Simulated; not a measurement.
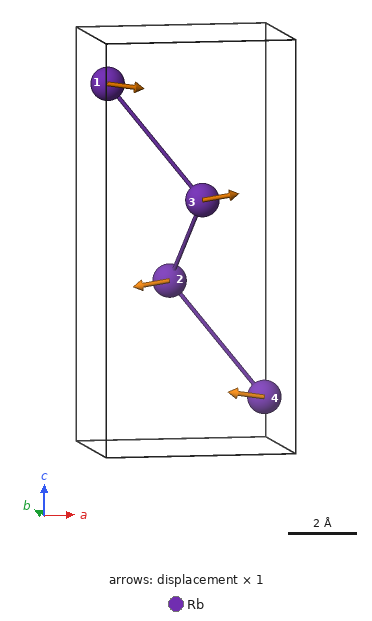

A relaxation of crystalline Rb (set up in Pnma) (coarse preliminary run). The starting structure is drawn; orange arrows show the displacements (the part carried along by the change of the cell is left out), at their true length.

A ball-and-stick model of the cell of the calculation, seen slightly off an axis.

Method: DFT r2SCAN, scalar-relativistic, plane waves, PAW. Settings: plane-wave cutoff 500 eV; k-point mesh 4 × 4 × 2; occupations gaussian; smearing width 0.1 eV; no spin polarisation; cell and atoms relaxed; force threshold 0.05 eV/Å; at most 80 steps.

Question: What happened in the run?

Answer: The largest moves relative to the cell, 1.14 Å, are those of Rb1, Rb2, Rb3 and Rb4. Rb2 goes roughly along −a. The volume changes by +18.0 %, with a 5.740 → 5.405 Å (−5.8 %), b 4.640 → 4.810 Å (+3.7 %), c 12.380 → 14.969 Å (+20.9 %). Among the contacts that change: Rb1–Rb4 3.563 → 5.092 Å, Rb1–Rb4 (another image) 6.281 → 5.039 Å, Rb1–Rb1 5.740 → 5.405 Å, Rb1–Rb3 4.558 → 4.777 Å. Among the angles between lasting bonds that change: Rb4–Rb1–Rb4 81.3° → 56.4°, Rb3–Rb1–Rb4 132.3° → 151.6°, Rb3–Rb1–Rb4 118.8° → 105.6°. The space group, which depends on the tolerance, stays Pnma (No. 62). Over 7 accepted moves (8 points after the start) the energy falls by 297 meV per atom. The largest force component goes from 0.66 to 0.0091 eV/Å. Pressure: 0.94 GPa at the start and 0.01 GPa at the end. At 1 point the geometry stayed and the basis and grid were re-selected for the new cell (energy shift of 1.3 meV per atom at most each time). The run took 3.8 min on 1 thread of Intel(R) Xeon(R) Platinum 8259CL CPU @ 2.50GHz (Skylake/Cascade Lake), on a shared host, peak memory 1.3 GiB.
